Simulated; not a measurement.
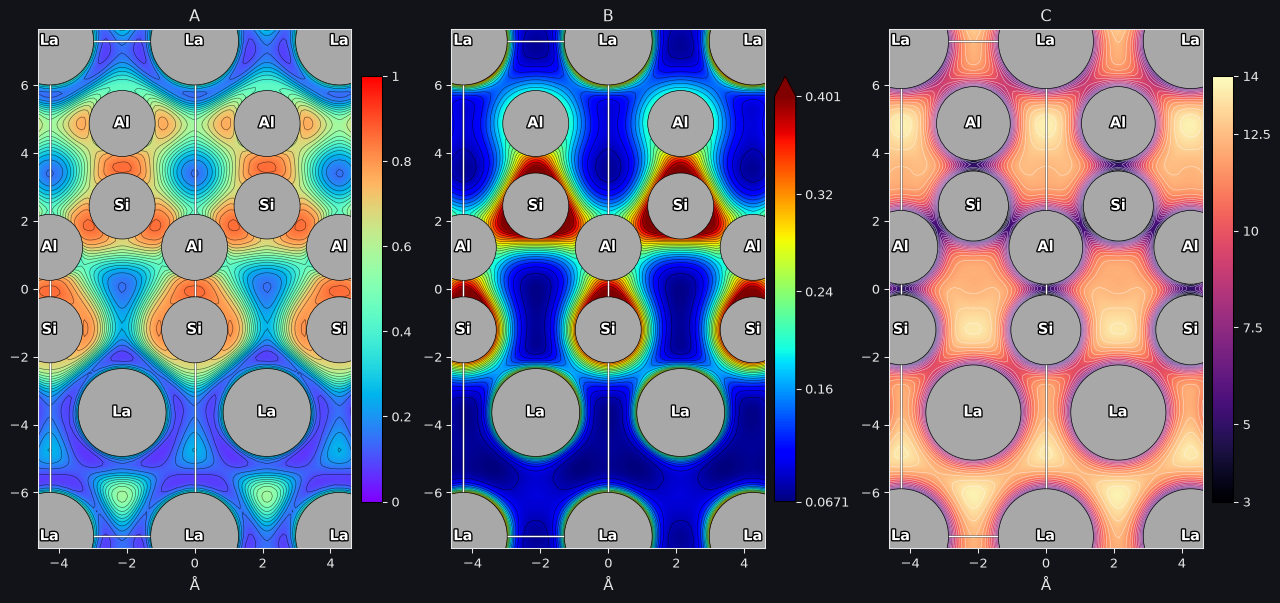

LaAlSi: 3 fields on the (010) plane of the conventional cell, with unlabelled colour scales. Grey discs cover the atomic cores.

Space group I4₁md; a structure from a database of computed crystals, not necessarily the ambient phase.

Computed with DFT PBE+D3(BJ), scalar-relativistic, plane waves, PAW.

**Which field does each panel show? The fields are: electron localisation function, electrostatic potential energy of an electron and valence pseudo-density.**

Panel A: electron localisation function. Panel B: valence pseudo-density. Panel C: electrostatic potential energy of an electron (low next to the atoms, rising into the space between them). From the grid: Al–Si (2.43 Å): ρ is about 0.4 e/Å³ halfway; the ELF peaks at about 0.85 between the atoms. La–Al (3.23 Å): ρ at the midpoint is about 0.15 e/Å³; the ELF peaks at about 0.50 in the valence shell of Al, 1.1 Å from its nucleus, and drops to about 0.15 between the two atoms: no localised pair shows between them.

Run time: the PBE+D3(BJ) cell relaxation behind this (6 atoms in its input) needed 76 s of wall time on 4 threads of Arm Neoverse V2, with a peak memory of 0.81 GiB. The host was shared, and the program was a development build.
